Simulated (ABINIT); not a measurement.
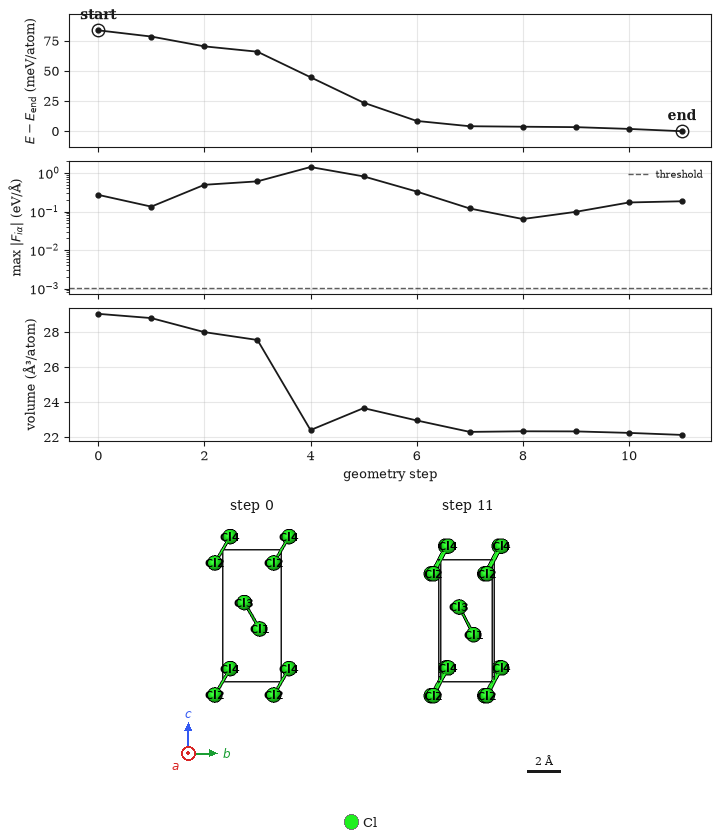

First and last geometry of a relaxation of a crystal of Cl (set up in Cmce), with the history of the run. A ball-and-stick model of the cell of the calculation, seen along the a axis.

The run lets cell and atoms move.

Computed with ABINIT 10.8.3, Kohn-Sham DFT of a periodic cell, LDA, HGH LDA.

The input:
```
# Pseudopotentials
pp_dirpath "./"
pseudos "Cl.hgh"

# Structure
acell 3*1.0
rprim
     5.9431886619    -4.2518837804     0.0000000000
     5.9431886619     4.2518837804     0.0000000000
     0.0000000000     0.0000000000    15.5146514832
ntypat 1
znucl 17
natom 4
typat 1 1 1 1
chkprim 0
chksymtnons 0
tolsym 1.0e-6
xred
   0.3700000000   0.6300000000   0.4000000000
   0.1300000000   0.8700000000   0.9000000000
   0.6300000000   0.3700000000   0.6000000000
   0.8700000000   0.1300000000   0.1000000000

# Plane-wave basis
ecut 38.0
ecutsm 0.5

# k points
kptopt 1
ngkpt 5 5 3
nshiftk 1
shiftk 0.0 0.0 0.0

# Exchange and correlation
ixc 7

# Bands and occupations
nband 18
occopt 3
tsmear 0.05 eV

# SCF cycle
nstep 80
tolvrs 1.0e-12

# Output
iomode 3
prteig 0
prtebands 0
prtwf 0
prtden 0

# Relaxation
ionmov 2
optcell 2
ntime 50
tolmxf 2.0e-5
dilatmx 1.08
```

Launched with:
```bash
abinit run.abi > log 2>&1
```

**Read the history and describe the run.**

The run was cut off at its time limit before the relaxation converged, so the last structure is only a point on the way. Over 11 geometry steps the energy falls by 83.8 meV per atom. The largest force component goes from 0.27 to 0.18 eV/Å. The pressure goes from −2.74 to −0.62 GPa. The largest moves relative to the cell, 0.11 Å, are those of Cl1, Cl2, Cl3 and Cl4. Cl4 goes along [−1 1 1]. The drawn cell changes as follows: a = b 3.867 → 3.567 Å (−7.7 %), c 8.210 → 7.578 Å (−7.7 %), γ 71.2° → 66.6°; the volume changes by −23.8 %. Among the contacts that change: Cl1–Cl4 3.336 → 2.849 Å, Cl1–Cl3 2.016 → 2.044 Å. The space group stays Cmce (No. 64).

Limits of the set-up: without a dispersion correction the spacing of layers or molecules that only dispersion holds together is unreliable.
